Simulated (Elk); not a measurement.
Here is a crystal structure:

```cif
data_structure
_symmetry_space_group_name_H-M 'P 1'
_symmetry_Int_Tables_number 1
_cell_length_a 2.8862
_cell_length_b 2.8862
_cell_length_c 10.2000
_cell_angle_alpha 90.000
_cell_angle_beta 90.000
_cell_angle_gamma 120.000
_cell_volume 73.58
loop_
_atom_site_label
_atom_site_type_symbol
_atom_site_fract_x
_atom_site_fract_y
_atom_site_fract_z
_atom_site_occupancy
Ag1 Ag 0.33333 0.66667 0.25000 1
Ag2 Ag 0.66667 0.33333 0.75000 1
Ag3 Ag 0.00000 0.00000 0.00000 1
Ag4 Ag 0.00000 0.00000 0.50000 1
```

> Interpret the file: composition, symmetry and coordination.

The element is silver. The symmetry is that of P6_3/mmc (No. 194), on a primitive hexagonal lattice. The structure type is double hexagonal close-packed (α-La type). The cell holds four atoms. Around each Ag lie twelve Ag at 2.89 to 3.05 Å. The bonds build a three-dimensional framework.

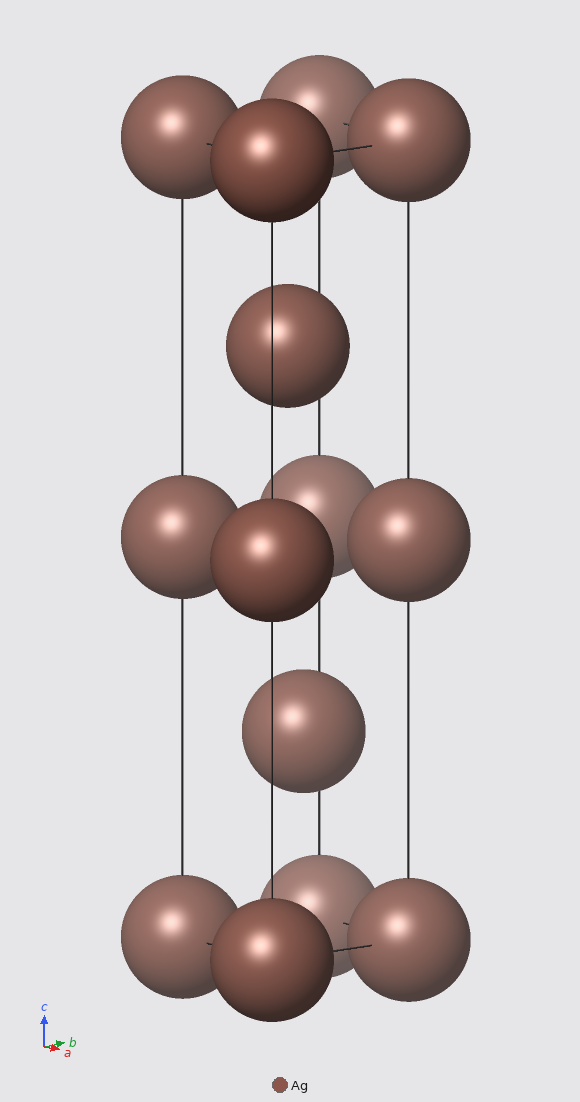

Shown here is a spheres-only view of the crystal, taken slightly off an axis. The wireframe shows the conventional unit cell. Colours: silver brown.

The cell started as a structure as deposited in the Crystallography Open Database. The cell was then strained or its atoms displaced on purpose. A calculation with Elk used it as input.

Run time: a run of the Elk calculation behind this (4 atoms in its input) took 1.8 min of wall time on one thread of Intel Xeon Platinum 8488C (Sapphire Rapids). Launch command: `OMP_NUM_THREADS=1 elk`. The host was shared, so the time is rough.
